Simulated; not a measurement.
# Run report: Si$_{32}$N (charge −1), geometry relaxation (part 3 of 3)

The same run, continued: Si$_{32}$N (defect cell, 33 atoms in the cell, total charge −1); DFT PBEsol, scalar-relativistic, plane waves, PAW, no spin polarisation; cutoff 420 eV, 3×3×3 k-mesh, Gaussian smearing of 0.02 eV. The structure derives from a Materials Project entry. It belongs to a series of runs on one base structure; here: N interstitial, charge -1, atoms relaxed at the host's cell.

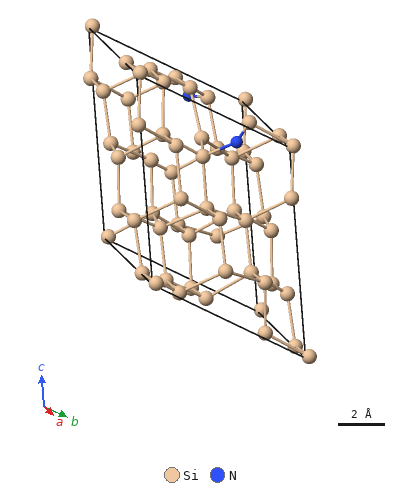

**Figure 1.** The geometry at step 6 of the log (ball-and-stick view of the cell of the calculation, seen slightly off an axis).

## Trajectory as extended XYZ, continued
```
33
Lattice="5.4338 5.4338 -5.4338 -5.4338 -5.4338 -5.4338 -5.4338 5.4338 5.4338" Properties=species:S:1:pos:R:3:forces:R:3 step=2 energy=-20258.53775
Si   -1.1910   -1.3053   -4.0881   -0.0533  -0.0734   0.1149
Si    1.3675    1.3741   -4.0572   -0.0036  -0.0097   0.0171
Si    4.0081    4.0441   -4.0839    0.0039  -0.0084  -0.0191
Si   -1.1798    4.0512   -4.0988    0.0288   0.0242   0.0112
Si   -4.0048   -1.3842   -1.4298   -0.0185  -0.0209   0.0046
Si   -1.4324    1.4162   -1.3868    0.0310  -0.0430   0.0113
Si    1.4556    3.9183   -1.1648    0.0194  -0.0220   0.0267
Si   -1.4270    1.3998   -6.7268    0.0067   0.0262   0.0098
Si   -4.6651   -4.3983   -3.7014   -0.4328  -0.4547   0.2041
Si   -3.9945    4.3737   -1.6169    0.0157   0.0830  -0.1002
Si   -1.1789    6.8456   -1.3007   -0.0115   0.0050  -0.0130
Si   -3.9991    1.3680    1.3887    0.0706  -0.0435  -0.0339
Si   -1.4323    4.1408    1.3351    0.0381  -0.0204   0.0492
Si   -4.0662    1.3791   -4.0524   -0.0035  -0.0204   0.0064
Si   -4.0042    4.1827    4.1384   -0.0196  -0.0208   0.0063
Si   -6.6335    1.4006   -1.3734    0.0236  -0.0158  -0.0063
Si   -2.4762   -2.8819   -5.2335    0.0608   0.1555  -0.0989
Si    0.0656    0.0711   -5.4977    0.0544   0.0520  -0.0777
Si    2.7173    2.6714   -5.4540    0.0232  -0.0315  -0.0092
Si   -2.7153    2.7728   -5.3526   -0.0013  -0.0203   0.0066
Si   -5.6126   -2.6121   -2.6485   -0.0934   0.2070  -0.0597
Si   -2.6685    0.0069   -2.7813    0.0537  -0.0037  -0.0177
Si    0.0670    2.7108   -2.6443   -0.0138  -0.0020  -0.0288
Si    2.7169    5.3728   -2.6239   -0.0200   0.0075   0.0079
Si   -0.1792   -0.0342   -0.0706    0.0104   0.1629  -0.0391
Si   -5.3681    2.8210   -2.7506    0.0078   0.0212   0.0082
Si   -2.3549    5.6206   -2.8726   -0.2242   0.1905  -0.1310
Si   -5.2903   -0.0038   -0.0400   -0.0190  -0.0106   0.0013
Si   -2.7938    2.8274   -0.0748   -0.0387  -0.0478   0.0527
Si    0.0682    5.3997    0.0431    0.0039   0.0157   0.0167
Si   -5.2872    2.7868    2.7596   -0.0714   0.0879   0.0032
Si   -2.6684    5.5335    2.7460    0.0167  -0.0106  -0.0241
N    -8.4356    1.3846    1.3932    0.5554  -0.1592   0.1003
33
Lattice="5.4338 5.4338 -5.4338 -5.4338 -5.4338 -5.4338 -5.4338 5.4338 5.4338" Properties=species:S:1:pos:R:3:forces:R:3 step=3 energy=-20258.57428
Si   -1.1984   -1.3072   -4.0845    0.0048   0.0180  -0.0415
Si    1.3692    1.3694   -4.0583    0.0110  -0.0108   0.0107
Si    4.0114    4.0554   -4.0964   -0.0330  -0.0254  -0.0284
Si   -1.1747    4.0579   -4.0952    0.0141  -0.0162   0.0145
Si   -4.0081   -1.3928   -1.4345    0.0047   0.0010  -0.0029
Si   -1.4350    1.4264   -1.3880   -0.0042   0.0258   0.0126
Si    1.4559    3.9150   -1.1582   -0.0106   0.0103  -0.0155
Si   -1.4241    1.4173   -6.7340   -0.0243   0.0219   0.0238
Si   -4.6694   -4.4727   -3.6464   -0.2026   0.0234   0.0608
Si   -3.9948    4.3916   -1.6377   -0.0842   0.0421  -0.0284
Si   -1.1717    6.8514   -1.3010    0.0095   0.0050   0.0050
Si   -3.9965    1.3603    1.3918   -0.0196   0.0141   0.0147
Si   -1.4362    4.1431    1.3258   -0.0068  -0.0099  -0.0261
Si   -4.0633    1.3793   -4.0430    0.0087  -0.0006  -0.0001
Si   -4.0082    4.1867    4.1446    0.0095   0.0138   0.0071
Si   -6.6326    1.4048   -1.3729   -0.0024   0.0229   0.0091
Si   -2.4869   -2.8860   -5.2257    0.0270  -0.0865   0.0203
Si    0.0655    0.0781   -5.5108   -0.0179  -0.0147   0.0208
Si    2.7215    2.6670   -5.4559   -0.0244   0.0187   0.0297
Si   -2.7147    2.7753   -5.3459   -0.0094  -0.0130  -0.0060
Si   -5.6145   -2.6046   -2.6753    0.0715  -0.0514  -0.0241
Si   -2.6618    0.0057   -2.7765   -0.0174   0.0070   0.0278
Si    0.0700    2.7114   -2.6489    0.0035  -0.0019  -0.0112
Si    2.7195    5.3725   -2.6178    0.0034  -0.0110   0.0082
Si   -0.1759   -0.0048   -0.0741   -0.0081  -0.0099  -0.0173
Si   -5.3707    2.8310   -2.7539    0.0028  -0.0190  -0.0118
Si   -2.3494    5.6232   -2.8641    0.0828   0.0701  -0.1431
Si   -5.2900   -0.0058   -0.0442    0.0084   0.0099   0.0077
Si   -2.8122    2.8263   -0.0730    0.0313  -0.0069   0.0027
Si    0.0724    5.4059    0.0473   -0.0062  -0.0024  -0.0150
Si   -5.2920    2.8003    2.7572    0.0409  -0.0479   0.0021
Si   -2.6650    5.5304    2.7452    0.0032  -0.0067   0.0162
N    -8.4317    1.3418    1.3827    0.1343   0.0304   0.0773
33
Lattice="5.4338 5.4338 -5.4338 -5.4338 -5.4338 -5.4338 -5.4338 5.4338 5.4338" Properties=species:S:1:pos:R:3:forces:R:3 step=4 energy=-20258.56782 accepted=F
Si   -1.1907   -1.3161   -4.0802   -0.0108  -0.0169   0.0525
Si    1.3756    1.3391   -4.0402   -0.0226   0.0126  -0.0259
Si    3.9816    4.0297   -4.1182    0.0350   0.0217   0.0592
Si   -1.1466    4.0402   -4.1047   -0.0520   0.0562   0.0101
Si   -4.0120   -1.3924   -1.4321    0.0138  -0.0297  -0.0094
Si   -1.4390    1.4397   -1.3830   -0.0220  -0.0182   0.0811
Si    1.4627    3.9064   -1.1582    0.0402  -0.0253   0.0362
Si   -1.4411    1.4393   -6.7147    0.0120  -0.0491  -0.0204
Si   -4.6906   -4.4657   -3.6490    0.1212  -0.1845   0.1347
Si   -4.0754    4.5015   -1.7497    0.1064   0.0252  -0.0307
Si   -1.1578    6.8582   -1.2912   -0.0377  -0.0002  -0.0377
Si   -3.9824    1.3470    1.4168    0.1020   0.0342  -0.0723
Si   -1.4322    4.1349    1.3226   -0.0242  -0.0820   0.0059
Si   -4.0588    1.3630   -4.0397   -0.0209  -0.0047   0.0104
Si   -4.0084    4.1992    4.1597   -0.0167  -0.0221   0.0021
Si   -6.6151    1.4040   -1.3654   -0.0133   0.0220  -0.0314
Si   -2.4724   -2.8938   -5.2263   -0.1237   0.0825  -0.0304
Si    0.0444    0.0873   -5.5003    0.0633  -0.0069  -0.0783
Si    2.6898    2.6437   -5.4604    0.0697   0.0259  -0.0276
Si   -2.7308    2.7855   -5.3279    0.0298  -0.0032  -0.0418
Si   -5.6118   -2.6077   -2.6687   -0.0544   0.1001   0.0105
Si   -2.6571    0.0013   -2.7620    0.0719  -0.0233  -0.0473
Si    0.0831    2.6981   -2.6467   -0.0060   0.0037   0.0223
Si    2.7370    5.3551   -2.5995   -0.0362   0.0459  -0.0430
Si   -0.1981   -0.0106   -0.0708    0.0265   0.0103  -0.0659
Si   -5.3831    2.8207   -2.7806    0.0303   0.0727   0.0464
Si   -2.2855    5.6554   -2.9096   -0.0735  -0.1579   0.1898
Si   -5.2738    0.0004   -0.0344    0.0292  -0.0472  -0.0139
Si   -2.8261    2.8273   -0.0673   -0.1683   0.1912  -0.1851
Si    0.0767    5.3953    0.0441    0.0050   0.0035   0.0224
Si   -5.2688    2.7936    2.7674   -0.0388   0.0761   0.0098
Si   -2.6448    5.5174    2.7630    0.0208   0.0059  -0.0196
N    -8.4408    1.3573    1.3859   -0.0559  -0.1185   0.0872
33
Lattice="5.4338 5.4338 -5.4338 -5.4338 -5.4338 -5.4338 -5.4338 5.4338 5.4338" Properties=species:S:1:pos:R:3:forces:R:3 step=5 energy=-20258.59100
Si   -1.1989   -1.3142   -4.0859    0.0076   0.0024   0.0110
Si    1.3735    1.3559   -4.0512   -0.0047  -0.0077  -0.0004
Si    3.9995    4.0481   -4.1046   -0.0024  -0.0034   0.0019
Si   -1.1601    4.0481   -4.1018    0.0002   0.0061  -0.0012
Si   -4.0069   -1.3941   -1.4360   -0.0003   0.0032  -0.0069
Si   -1.4371    1.4362   -1.3798   -0.0031   0.0063   0.0026
Si    1.4598    3.9113   -1.1579   -0.0164   0.0009  -0.0016
Si   -1.4317    1.4261   -6.7295   -0.0071   0.0023   0.0040
Si   -4.6818   -4.4923   -3.6243   -0.0256   0.0177   0.0007
Si   -4.0342    4.4457   -1.6918   -0.0202   0.0389  -0.0448
Si   -1.1640    6.8570   -1.2963    0.0180  -0.0149   0.0011
Si   -3.9862    1.3645    1.3905   -0.0066   0.0011  -0.0008
Si   -1.4357    4.1329    1.3197   -0.0033  -0.0025  -0.0077
Si   -4.0603    1.3714   -4.0406   -0.0043  -0.0095   0.0108
Si   -4.0070    4.1922    4.1502   -0.0049   0.0035  -0.0050
Si   -6.6287    1.4078   -1.3673   -0.0085  -0.0222   0.0008
Si   -2.4916   -2.8981   -5.2183   -0.0091  -0.0055   0.0297
Si    0.0550    0.0825   -5.5069   -0.0056  -0.0056  -0.0032
Si    2.7106    2.6603   -5.4554   -0.0015  -0.0011  -0.0129
Si   -2.7207    2.7769   -5.3410   -0.0035   0.0076  -0.0026
Si   -5.6091   -2.6087   -2.6769   -0.0166  -0.0028   0.0063
Si   -2.6551    0.0056   -2.7685    0.0135  -0.0093  -0.0048
Si    0.0761    2.7047   -2.6479    0.0062  -0.0059   0.0085
Si    2.7205    5.3701   -2.6152    0.0267   0.0029  -0.0040
Si   -0.1813   -0.0040   -0.0714    0.0089  -0.0072  -0.0057
Si   -5.3763    2.8268   -2.7652   -0.0081   0.0134   0.0082
Si   -2.3145    5.6301   -2.8790    0.0912   0.0015   0.0225
Si   -5.2810   -0.0030   -0.0430    0.0058  -0.0030  -0.0036
Si   -2.8281    2.8432   -0.0882   -0.0126   0.0372  -0.0345
Si    0.0736    5.4012    0.0463    0.0062   0.0033   0.0098
Si   -5.2804    2.7982    2.7586   -0.0020   0.0054  -0.0020
Si   -2.6528    5.5227    2.7504    0.0110  -0.0021   0.0035
N    -8.4376    1.3488    1.4067   -0.0287  -0.0508   0.0205
33
Lattice="5.4338 5.4338 -5.4338 -5.4338 -5.4338 -5.4338 -5.4338 5.4338 5.4338" Properties=species:S:1:pos:R:3:forces:R:3 step=6 energy=-20258.59697
Si   -1.1927   -1.3202   -4.0853   -0.0386  -0.0593   0.0326
Si    1.3784    1.3460   -4.0528   -0.0032  -0.0048   0.0061
Si    3.9856    4.0351   -4.1136    0.0163   0.0142   0.0018
Si   -1.1377    4.0354   -4.1021   -0.0190   0.0560  -0.0220
Si   -4.0073   -1.3973   -1.4483    0.0024  -0.0083  -0.0021
Si   -1.4426    1.4480   -1.3733    0.0086  -0.0156   0.0126
Si    1.4699    3.9107   -1.1578   -0.0020  -0.0301   0.0319
Si   -1.4467    1.4334   -6.7165    0.0119   0.0022  -0.0134
Si   -4.7098   -4.5069   -3.6057    0.2948  -0.0046  -0.0203
Si   -4.0734    4.5107   -1.7569   -0.1202  -0.0133   0.0108
Si   -1.1385    6.8559   -1.2827   -0.0224   0.0141  -0.0552
Si   -3.9731    1.3706    1.3840    0.0046   0.0060  -0.0158
Si   -1.4420    4.1265    1.3071    0.0093  -0.0125   0.0156
Si   -4.0556    1.3725   -4.0291   -0.0028  -0.0113   0.0077
Si   -4.0071    4.2037    4.1530   -0.0021  -0.0020   0.0047
Si   -6.6260    1.4055   -1.3599   -0.0318  -0.0197   0.0430
Si   -2.4984   -2.9137   -5.2015   -0.0289  -0.0456   0.0696
Si    0.0466    0.0851   -5.5072    0.0133  -0.0059  -0.0097
Si    2.7036    2.6508   -5.4690    0.0057  -0.0118   0.0046
Si   -2.7285    2.7891   -5.3315   -0.0011  -0.0091   0.0067
Si   -5.6250   -2.6095   -2.6741   -0.0054   0.0171  -0.0030
Si   -2.6438    0.0054   -2.7649    0.0179  -0.0034  -0.0203
Si    0.0899    2.6945   -2.6420   -0.0124  -0.0128   0.0026
Si    2.7268    5.3702   -2.6167    0.0031   0.0092  -0.0078
Si   -0.1948   -0.0059   -0.0703    0.0232   0.0102   0.0006
Si   -5.3857    2.8271   -2.7672    0.0018   0.0077   0.0170
Si   -2.2712    5.6251   -2.8730   -0.0664   0.1422  -0.1201
Si   -5.2670   -0.0053   -0.0439   -0.0145  -0.0008   0.0070
Si   -2.8529    2.8691   -0.1147   -0.0031   0.0172  -0.0159
Si    0.0886    5.3947    0.0575   -0.0088   0.0020   0.0185
Si   -5.2653    2.7975    2.7606   -0.0294   0.0109  -0.0054
Si   -2.6423    5.5191    2.7500    0.0082   0.0100  -0.0070
N    -8.4544    1.3313    1.4265   -0.0092  -0.0482   0.0246
33
Lattice="5.4338 5.4338 -5.4338 -5.4338 -5.4338 -5.4338 -5.4338 5.4338 5.4338" Properties=species:S:1:pos:R:3:forces:R:3 step=7 energy=-20258.60157
Si   -1.1955   -1.3272   -4.0780    0.0013   0.0098   0.0036
Si    1.3740    1.3429   -4.0494    0.0075   0.0029  -0.0021
Si    3.9875    4.0385   -4.1157   -0.0032  -0.0039   0.0156
Si   -1.1392    4.0400   -4.1079    0.0034  -0.0074   0.0153
Si   -4.0030   -1.4016   -1.4464   -0.0064   0.0056   0.0028
Si   -1.4404    1.4470   -1.3660    0.0005  -0.0009  -0.0059
Si    1.4644    3.9081   -1.1537    0.0174   0.0015   0.0003
Si   -1.4482    1.4360   -6.7185   -0.0009  -0.0196   0.0028
Si   -4.6924   -4.5062   -3.6048    0.1228  -0.0090  -0.0331
Si   -4.1008    4.5308   -1.7769    0.0298   0.0300  -0.0235
Si   -1.1367    6.8608   -1.2863   -0.0129  -0.0097   0.0059
Si   -3.9651    1.3757    1.3766    0.0063  -0.0064  -0.0018
Si   -1.4418    4.1194    1.3074    0.0008   0.0072  -0.0030
Si   -4.0598    1.3681   -4.0197    0.0059   0.0053  -0.0106
Si   -4.0025    4.1997    4.1551   -0.0148  -0.0005  -0.0051
Si   -6.6326    1.3959   -1.3519    0.0180   0.0229  -0.0255
Si   -2.4955   -2.9115   -5.2015   -0.0558   0.0046  -0.0115
Si    0.0364    0.0844   -5.5018    0.0289   0.0018  -0.0243
Si    2.7043    2.6471   -5.4634    0.0063   0.0082  -0.0235
Si   -2.7316    2.7824   -5.3258    0.0073   0.0215  -0.0145
Si   -5.6182   -2.6125   -2.6756   -0.0195   0.0203   0.0128
Si   -2.6405    0.0046   -2.7600    0.0048  -0.0137  -0.0006
Si    0.0836    2.6955   -2.6429    0.0054  -0.0066   0.0068
Si    2.7240    5.3692   -2.6164   -0.0009   0.0113  -0.0055
Si   -0.1834   -0.0039   -0.0673   -0.0136  -0.0043  -0.0026
Si   -5.3978    2.8211   -2.7624    0.0218   0.0152   0.0013
Si   -2.2614    5.6367   -2.8828   -0.0582  -0.0439   0.0416
Si   -5.2611   -0.0062   -0.0436   -0.0087  -0.0042  -0.0018
Si   -2.8574    2.8818   -0.1286   -0.0173  -0.0205   0.0208
Si    0.0834    5.3961    0.0607    0.0103  -0.0076   0.0013
Si   -5.2590    2.7954    2.7588   -0.0177   0.0201   0.0056
Si   -2.6422    5.5147    2.7481    0.0005  -0.0063   0.0125
N    -8.4440    1.3315    1.4190   -0.0693  -0.0241   0.0465
33
Lattice="5.4338 5.4338 -5.4338 -5.4338 -5.4338 -5.4338 -5.4338 5.4338 5.4338" Properties=species:S:1:pos:R:3:forces:R:3 step=8 energy=-20258.60259
Si   -1.1991   -1.3272   -4.0846    0.0206   0.0113  -0.0126
Si    1.3813    1.3462   -4.0514    0.0002  -0.0013   0.0070
Si    3.9879    4.0380   -4.1112    0.0035  -0.0054  -0.0156
Si   -1.1395    4.0364   -4.1030    0.0059   0.0060  -0.0051
Si   -4.0073   -1.3954   -1.4478    0.0025  -0.0093  -0.0016
Si   -1.4431    1.4447   -1.3642   -0.0064   0.0076   0.0028
Si    1.4640    3.9100   -1.1565   -0.0029  -0.0181   0.0153
Si   -1.4439    1.4303   -6.7189    0.0026   0.0206   0.0071
Si   -4.6860   -4.5088   -3.6052    0.0107   0.0182  -0.0108
Si   -4.0974    4.5323   -1.7790   -0.0008  -0.0149   0.0127
Si   -1.1417    6.8570   -1.2832    0.0172   0.0018  -0.0096
Si   -3.9719    1.3724    1.3837   -0.0097   0.0143  -0.0094
Si   -1.4420    4.1183    1.3078   -0.0051  -0.0045  -0.0009
Si   -4.0528    1.3731   -4.0285    0.0010  -0.0101   0.0057
Si   -4.0076    4.2027    4.1504    0.0074  -0.0005   0.0081
Si   -6.6297    1.4060   -1.3528    0.0025  -0.0106  -0.0059
Si   -2.5067   -2.9143   -5.2007    0.0350   0.0093  -0.0043
Si    0.0480    0.0847   -5.5051   -0.0478  -0.0107   0.0382
Si    2.7056    2.6541   -5.4686   -0.0140  -0.0016   0.0169
Si   -2.7265    2.7885   -5.3361   -0.0124  -0.0133   0.0088
Si   -5.6182   -2.6140   -2.6754   -0.0032  -0.0049  -0.0064
Si   -2.6401    0.0045   -2.7643   -0.0020   0.0138   0.0035
Si    0.0849    2.6904   -2.6404   -0.0058  -0.0035  -0.0085
Si    2.7236    5.3709   -2.6167    0.0068  -0.0144   0.0100
Si   -0.1855   -0.0048   -0.0651   -0.0034   0.0037   0.0031
Si   -5.3866    2.8253   -2.7659   -0.0360  -0.0275   0.0035
Si   -2.2675    5.6276   -2.8750    0.0452   0.0006   0.0003
Si   -5.2672   -0.0053   -0.0413   -0.0028   0.0102   0.0047
Si   -2.8642    2.8742   -0.1203    0.0246   0.0081  -0.0088
Si    0.0852    5.3951    0.0616   -0.0108   0.0075   0.0076
Si   -5.2692    2.7980    2.7606    0.0016  -0.0192  -0.0121
Si   -2.6384    5.5169    2.7503    0.0038   0.0063  -0.0115
N    -8.4408    1.3263    1.4251   -0.0276   0.0306  -0.0322
33
Lattice="5.4338 5.4338 -5.4338 -5.4338 -5.4338 -5.4338 -5.4338 5.4338 5.4338" Properties=species:S:1:pos:R:3:forces:R:3 step=9 energy=-20258.60350
Si   -1.1944   -1.3246   -4.0823   -0.0109  -0.0050   0.0003
Si    1.3788    1.3447   -4.0504   -0.0031  -0.0028  -0.0023
Si    3.9866    4.0371   -4.1131    0.0034   0.0069   0.0050
Si   -1.1391    4.0385   -4.1050   -0.0012   0.0020   0.0037
Si   -4.0076   -1.3999   -1.4486    0.0003   0.0043   0.0008
Si   -1.4431    1.4463   -1.3650    0.0064  -0.0070   0.0016
Si    1.4635    3.9065   -1.1527   -0.0051   0.0101  -0.0089
Si   -1.4488    1.4337   -6.7160    0.0043  -0.0098  -0.0073
Si   -4.6827   -4.5049   -3.6096   -0.0060  -0.0063   0.0081
Si   -4.0962    4.5309   -1.7770   -0.0039   0.0065  -0.0067
Si   -1.1383    6.8588   -1.2839   -0.0037  -0.0063   0.0001
Si   -3.9684    1.3723    1.3796    0.0008  -0.0020   0.0034
Si   -1.4435    4.1183    1.3084    0.0038   0.0046   0.0012
Si   -4.0553    1.3699   -4.0243   -0.0022   0.0007   0.0039
Si   -4.0080    4.2006    4.1516   -0.0011   0.0022  -0.0010
Si   -6.6297    1.4023   -1.3549   -0.0021  -0.0022   0.0046
Si   -2.4986   -2.9101   -5.2029    0.0017  -0.0052   0.0064
Si    0.0425    0.0857   -5.5041    0.0095   0.0044  -0.0022
Si    2.7041    2.6509   -5.4672   -0.0002   0.0043  -0.0024
Si   -2.7311    2.7879   -5.3301    0.0024   0.0005  -0.0043
Si   -5.6215   -2.6162   -2.6754    0.0077   0.0045  -0.0061
Si   -2.6401    0.0038   -2.7618   -0.0026  -0.0036   0.0004
Si    0.0839    2.6916   -2.6420    0.0019   0.0012   0.0067
Si    2.7234    5.3684   -2.6144   -0.0042  -0.0001   0.0005
Si   -0.1859   -0.0048   -0.0653   -0.0013   0.0075  -0.0064
Si   -5.3912    2.8236   -2.7651    0.0060   0.0020  -0.0034
Si   -2.2639    5.6323   -2.8776   -0.0036  -0.0082   0.0086
Si   -5.2653   -0.0055   -0.0432    0.0009  -0.0009  -0.0043
Si   -2.8612    2.8771   -0.1231   -0.0020  -0.0014   0.0001
Si    0.0837    5.3950    0.0630    0.0035  -0.0061  -0.0039
Si   -5.2655    2.7947    2.7575    0.0069   0.0083   0.0048
Si   -2.6407    5.5157    2.7501   -0.0017  -0.0020   0.0012
N    -8.4388    1.3333    1.4232   -0.0048  -0.0010  -0.0022
```

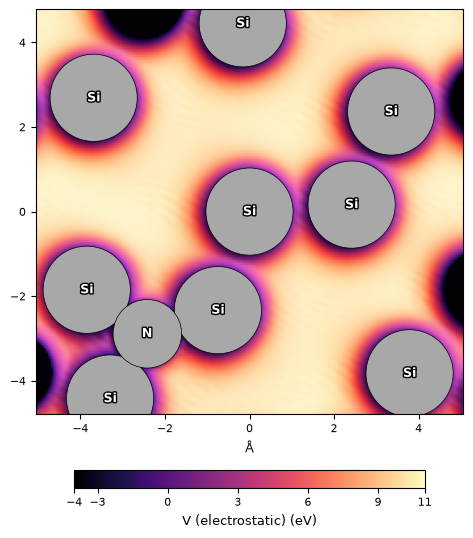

**Figure 2.** Electrostatic potential (local pseudopotential plus Hartree) felt by an electron on the (011̄) plane of the calculation cell. Grey discs, where drawn, cover atomic cores. Outside the cores the potential energy rises away from the atoms and is highest about 2.2 Å from the nearest atoms; outside the discs it spans about 14 eV, and its zero is arbitrary. The fields are those of the smooth PAW valence density.

## Results in brief

| quantity | value |
| --- | --- |
| outcome | converged |
| electrons treated | 134 |
| free energy | −20258.6035 eV |
| Fermi energy | 6.636 eV |
| gap on the k-point mesh | 0.09 eV |
| final volume | 641.77 Å³ |
| largest force (length of the vector) at the end | 0.014 eV/Å |
| wall time | 3.9 min (CPU time 15 min) |
| peak memory | 1.9 GiB |

## Remarks

The cell is charged and computed with a neutralising background, so its energy and pressure depend on the cell and aren't those of a real crystal.

Hardware used: 4 threads of virtual AMD Turin (Zen 5). The machine was shared, and the program was a development build.
